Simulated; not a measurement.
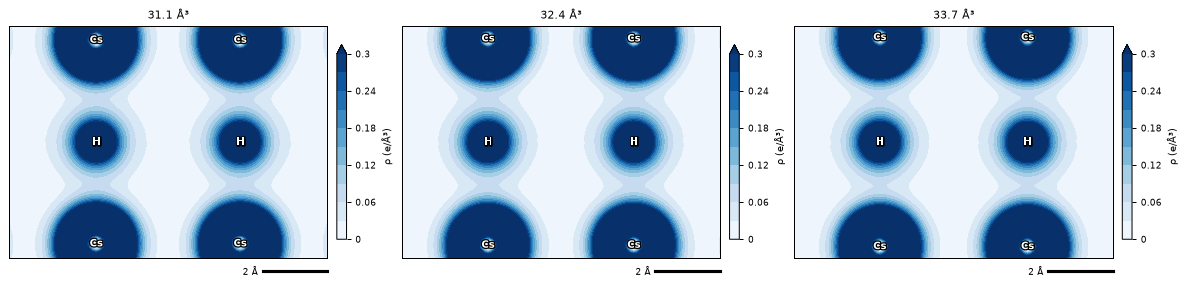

CsH. The valence pseudo-density of cells scaled evenly to different volumes (given per atom above each panel), on the (11̄0) plane of each (indices in the axes of the cell below), at one length scale and on one colour scale.

These are results of an electronic-structure code, Kohn-Sham DFT of a periodic cell, PBE, built-in PAW, not measurements.

The largest cell:

```xyz
2
Lattice="0.0000 3.2300 3.2300 3.2300 0.0000 3.2300 3.2300 3.2300 0.0000" Properties=species:S:1:pos:R:3 pbc="T T T"
Cs    0.0000    0.0000    0.0000
H     3.2300    3.2300    3.2300
```

| volume (Å³/atom) | Cs–H contact in the plane (Å) | ρ at its midpoint (e/Å³) | pressure (GPa) | gap on the mesh (eV) | 
| --- | --- | --- | --- | --- |
| 31.10 | 3.145 | 0.105 | 0.7 | 2.53 | 
| 32.40 | 3.188 | 0.096 | 0.3 | 2.57 | 
| 33.05 | 3.209 | ? | ? | ? | 
| 33.70 | 3.230 | 0.089 | −0.1 | 2.60 | 

Q: What values belong in the row with question marks?

A: Over the known rows ln ρ falls by 1.95 per Å of Cs–H distance (a least-squares line), which gives 0.093 e/Å³ at 3.209 Å; the calculation gives 0.092 e/Å³. For the pressure, a straight line in volume between the neighbouring rows gives 0.1 GPa; the calculation gives 0.1. For the gap on the mesh, a straight line in volume between the neighbouring rows gives 2.58 eV; the calculation gives 2.59.

Cost: 4 timed runs behind this (PBE single point; inputs of 2 atoms) took 0.74 to 0.77 s of wall time each, on 2 threads of Arm Neoverse V1. Launch command: `dft run input.yaml --threads 2 --pin off --max-ram 5120MiB --backend cpu --events-out ev --progress --plain --runs-dir out`. The hosts were shared with other jobs. The program was a development build.
